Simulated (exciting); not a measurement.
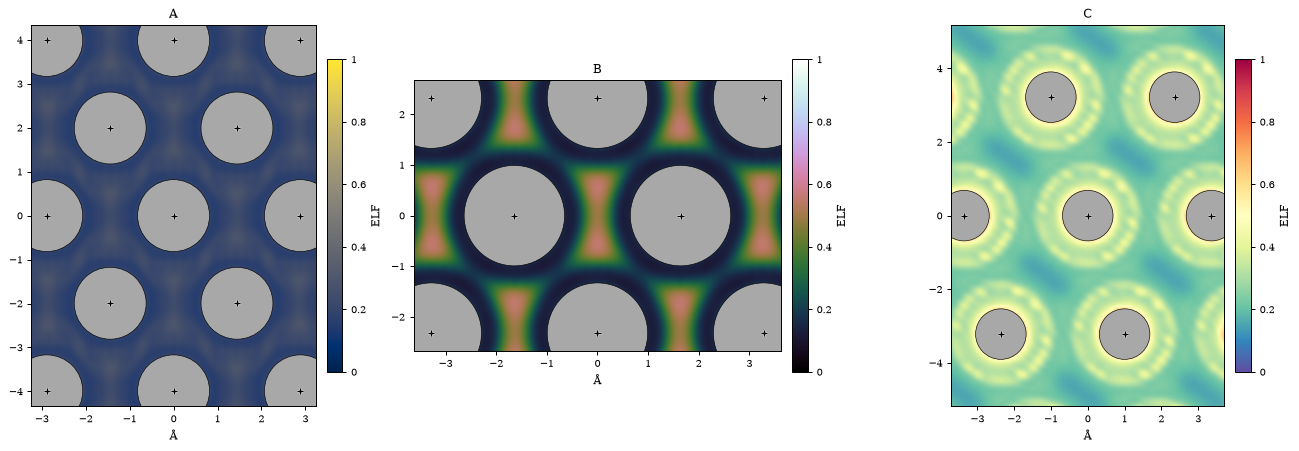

The ELF of 3 systems, each on a plane through atoms (crosses mark nuclei in the plane; grey discs cover the cores).

The calculation used Kohn-Sham DFT of a periodic cell, PBE, all-electron LAPW+lo, shipped species files in exciting.

System 1: Pb, the (001) plane of the conventional cell. Space group P-1; a cell that goes back to a database of computed crystals (as listed there, or changed since), not necessarily the ambient phase.

System 2: Ti, the (101) plane of the conventional cell. Space group Im-3m; spin-polarised.

System 3: Cu, the (011) plane of the conventional cell. Space group I4/mmm; a cell that goes back to a database of computed crystals (as listed there, or changed since), not necessarily the ambient phase.

```
Cu
1.0
     2.88559    0.00000    0.00000
     0.00000    2.88559    0.00000
     0.00000    0.00000    2.75216
Cu
2
Direct
  0.00000 0.00000 0.00000
  0.50000 0.50000 0.50000
```

Which map belongs to which system?

Answer. Panel A is system 3, Cu: the plane holds Cu. Cu–Cu (2.46 Å): the ELF is about 0.25 at the midpoint; no localised pair shows between them. Panel B is system 2, Ti: the plane holds Ti. Ti–Ti (2.84 Å): the ELF is about 0.20 at the midpoint; no shared electron pair shows on this line. Panel C is system 1, Pb: the plane holds Pb. Pb–Pb (3.37 Å): the ELF is about 0.20 at the midpoint: no shared electron pair shows on this line.

Run times: 3 timed runs behind this (PBE single point) needed 62 s to 4.8 min of wall time each, on one thread of various Arm Neoverse and Intel Xeon processors. Launch command: `OMP_NUM_THREADS=1 exciting_smp`. The hosts were shared with other jobs, which can slow a run.
